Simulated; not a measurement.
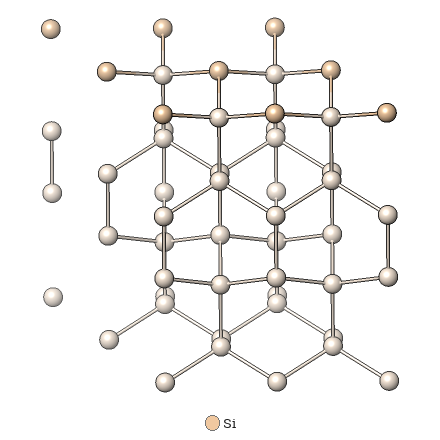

The system is CO on a Si(001) slab cut from the P6_3/mmc phase, its upper half relaxed before the scan (32 atoms of substrate and one adsorbate in a 2 × 2 cell); the picture shows it without the atoms that are moved over the map. CO (O end down) is moved over the surface cell at a fixed height above a rigid substrate; the origin of the map has the adsorbate above Si29; the height is held at 3.70 Å. Places are given modulo a cell vector. The map is drawn in real space over the plane of the surface. Grid: 6 × 6 points; 10 points were computed and 26 follow by symmetry. Places are given in fractions of the 1 × 1 surface cell. All energies are given in meV relative to the lowest grid point. At a fixed height the lowest place need not be the adsorption site. Theory: DFT PBE+D3(BJ), scalar-relativistic, plane waves, PAW. Settings: cutoff 420 eV, k-mesh 6×6×1, gaussian smearing 0.05 eV, no spin polarisation.

Range: position of O33 along the first surface vector from 0.000 to 0.833; position of O33 along the second surface vector from 0.000 to 0.833.

**What will the energy surface look like?**

The lowest grid point is at a threefold hollow, (2/6, 4/6) of the cell vectors. A higher local minimum lies near a threefold hollow over a second-layer Si atom, (4/6, 2/6) of the cell vectors (0.32 meV above the lowest at that grid point). The highest grid point, the top site over a surface Si atom, (0/6, 0/6) of the cell vectors, lies 11.2 meV above the lowest. On the interpolated surface the easiest way out of the lowest well to the well at a threefold hollow over a second-layer Si atom, (4/6, 2/6) of the cell vectors passes a barrier of about 1.2 meV.

| second ↓, first → | 0/6 | 1/6 | 2/6 | 3/6 | 4/6 | 5/6 |
| --- | --- | --- | --- | --- | --- | --- |
| 5/6 | 8.6 | 4.7 | 1.1 | 1.1 | 4.7 | 8.6 |
| 4/6 | 3.6 | 1.1 | 0.0 | 1.1 | 3.6 | 4.9 |
| 3/6 | 1.2 | 1.1 | 1.1 | 1.2 | 1.4 | 1.4 |
| 2/6 | 3.6 | 4.7 | 3.6 | 1.4 | 0.3 | 1.4 |
| 1/6 | 8.6 | 8.6 | 4.9 | 1.4 | 1.4 | 4.9 |
| 0/6 | 11.2 | 8.6 | 3.6 | 1.2 | 3.6 | 8.6 |

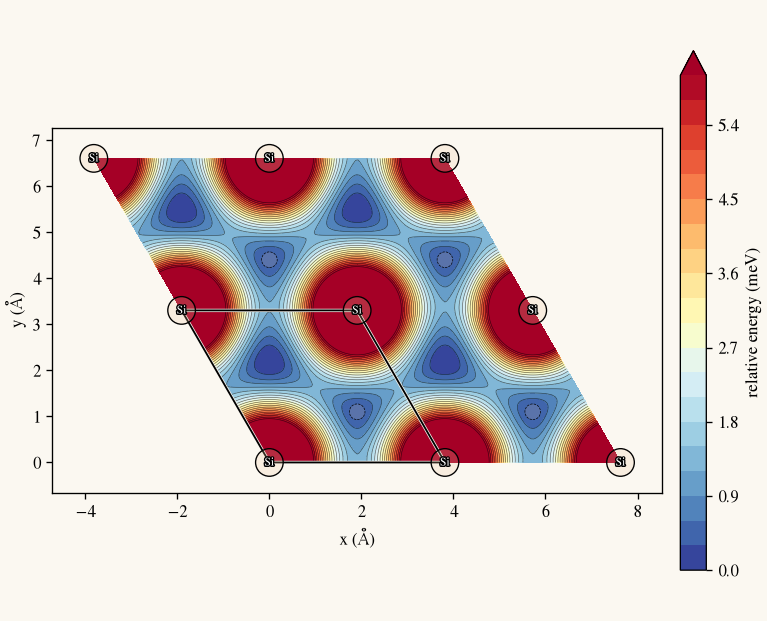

In the figure: filled contours, labelled circles for the atoms of the top layer and small ones for the second layer, the outline of one cell of the 2 × 2 shown, one colour for all values above the top of the scale. Between grid points the surface is interpolated.

The whole map (10 points run) took 28 min on 2 threads of Arm Neoverse V2 (shared host).

PAW datasets: the set soft_1.
